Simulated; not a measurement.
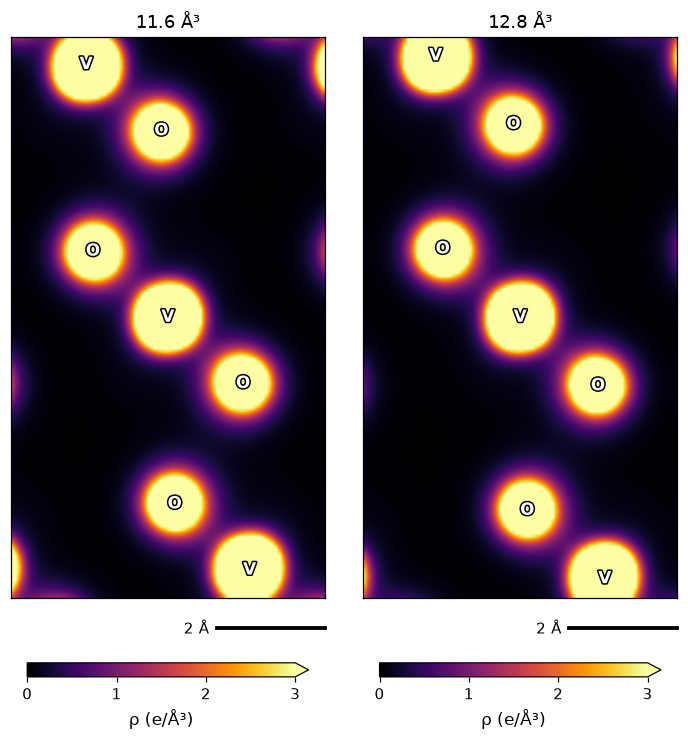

VO2. The valence pseudo-density of cells scaled evenly to different volumes (given per atom above each panel), on the (11̄0) plane of each (indices in the axes of the cell below), at one length scale and on one colour scale.

A structure from a database of computed crystals, not necessarily the ambient phase; spin-polarised.

Level of theory: Kohn-Sham DFT of a periodic cell, exchange-only PBE, built-in PAW.

In a PAW calculation such maps are meaningful between the atoms, not at the nuclei.

The largest cell:

```yaml
crystal:
  lattice:
    - [2.54513, -1.55378, 0.00000]
    - [2.54513, 1.55378, 0.00000]
    - [-1.57334, 0.00000, 4.86644]
  atoms:
    - { symbol: V, position: [0.00000, 0.00000, 0.00000] }
    - { symbol: O, position: [0.26167, 0.26167, 0.79892] }
    - { symbol: O, position: [0.73833, 0.73833, 0.20108] }
```

| volume (Å³/atom) | V–O contact in the plane (Å) | ρ at its midpoint (e/Å³) | pressure (GPa) | largest moment (μB) | 
| --- | --- | --- | --- | --- |
| 11.60 | 1.853 | 0.926 | 21.3 | 0.82 | 
| 12.34 | 1.892 | ? | ? | ? | 
| 12.83 | 1.917 | 0.797 | 1.7 | 0.88 | 

Question: Estimate the missing row, and compare with the calculation.

Answer: Over the known rows ln ρ falls by 2.34 per Å of V–O distance (the line through the two), which gives 0.845 e/Å³ at 1.892 Å; the calculation gives 0.845 e/Å³. For the pressure, a straight line in volume between the neighbouring rows gives 9.5 GPa; the calculation gives 8.4, lower because pressure rises ever faster on compression. For the largest moment, a straight line in volume between the neighbouring rows gives 0.86 μB; the calculation gives 0.86.

Run times: 3 timed runs behind this (inputs of 3 atoms) needed 11 to 12 s of wall time each, on 2 threads of Arm Neoverse V1. Launch command: `dft run input.yaml --threads 2 --pin off --max-ram 5120MiB --backend cpu --events-out ev --progress --plain --runs-dir out`. The hosts were shared, and the program was a development build.
